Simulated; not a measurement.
Convergence test: the plane-wave cutoff (density cutoff scaled with it) is varied and all else is held.
CoO (R3m, 4 atoms in the cell); DFT PBEsol, scalar-relativistic, plane waves, PAW; 18×18×18 k-mesh, Gaussian smearing of 0.1 eV, collinear spins.
ΔE is the free energy less its value at the largest setting, 460 eV.
Dashed lines or grey bands mark the tolerance: 1 meV/atom.
The atoms sit off their equilibrium sites.
Values: 150 eV, 200 eV, 250 eV, 300 eV, 350 eV, 380 eV and 460 eV.

**How do the results converge (to 1 meV/atom)?**

The free energy at the last setting but one, 380 eV, is still more than 1 meV/atom from the largest setting's value, so the scan doesn't show it converged. It is off by 63000 meV/atom at 150 eV, 530 meV/atom at 300 eV and 21 meV/atom at 380 eV (always above it). The smaller bases give higher energies, which fall towards the limit as the basis grows.

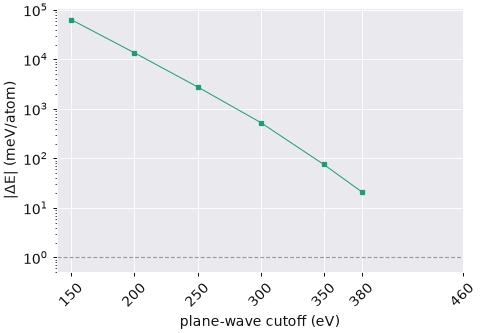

Time and hardware: 7 timed runs behind this (PBEsol single point; inputs of 4 atoms) took 4 to 9.6 min of wall time each (median 7.2 min), on one thread of Intel Xeon at 2.5 GHz (Skylake/Cascade Lake). The hosts were shared, so the times are rough. The program was a development build.
